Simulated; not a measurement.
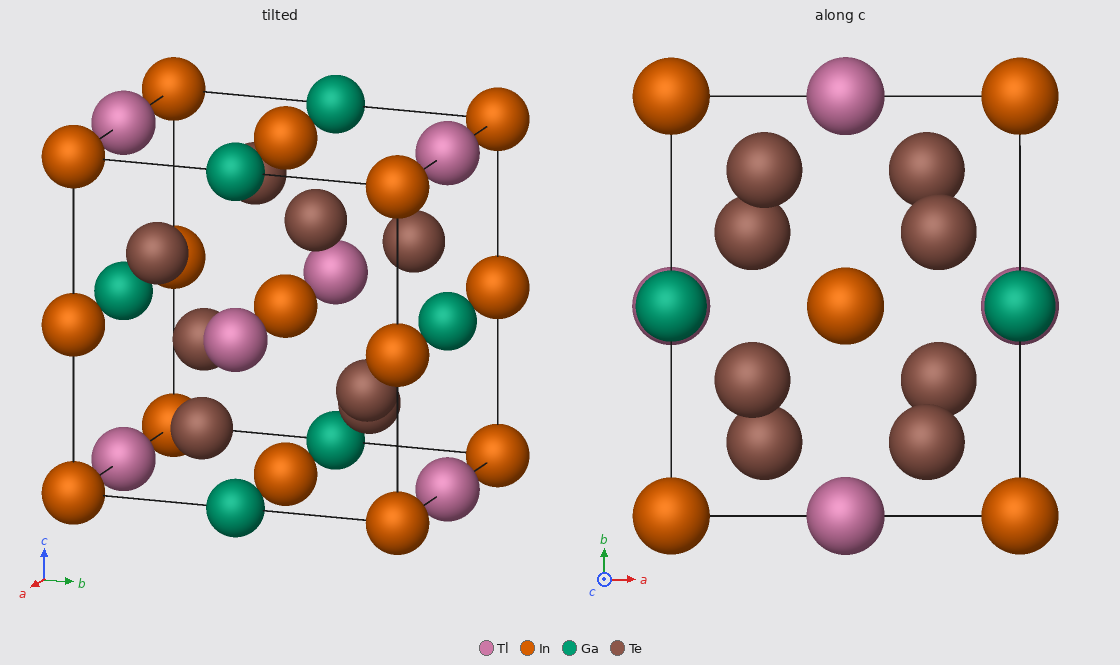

Spheres-only model, viewed slightly off an axis and along the c axis. The edges of the conventional unit cell are marked.

TlIn2GaTe4, space group I222 (No. 23), a = 7.013 Å, b = 8.443 Å, c = 8.482 Å, α = 90.00°, β = 90.00°, γ = 90.00°. Provenance: a structure listed in the Materials Project. Earlier steps of the study, as a rule a relaxation of our own, may have changed the cell and positions, so they can lie some per cent off the listed ones. It was the input of a calculation with the program.

This one geometry was computed with an electronic-structure code (DFT, plane waves, PAW) at three levels of theory: PBE, r2SCAN and HSE06.

> How does the band gap change with the level of theory?

PBE: a gap of 0.07 eV, indirect; r2SCAN: a gap of 0.31 eV, indirect; HSE06: a gap of 0.53 eV, indirect.

> Collect the results in a table.

| level | cutoff (eV) | k-mesh of the run's cell | gap (eV) | pressure (GPa) |
| --- | --- | --- | --- | --- |
| PBE | 420 | 6×6×6 | 0.07 | 1.8 |
| r2SCAN | 500 | 6×6×6 | 0.31 | 0.9 |
| HSE06 | 420 | 4×4×4 | 0.53 | 0.6 |

Gaps are taken on the k-mesh, the band path or extra points of each run.

Wall times with 8 atoms in the input: PBE band structure, 56 s; r2SCAN single point, 61 s; HSE06 single point, 10 min. They ran on 4 threads of Arm Neoverse V1. The times give a sense of scale, and aren't a controlled comparison. The hosts were shared, so the times are rough. The program was a development build.
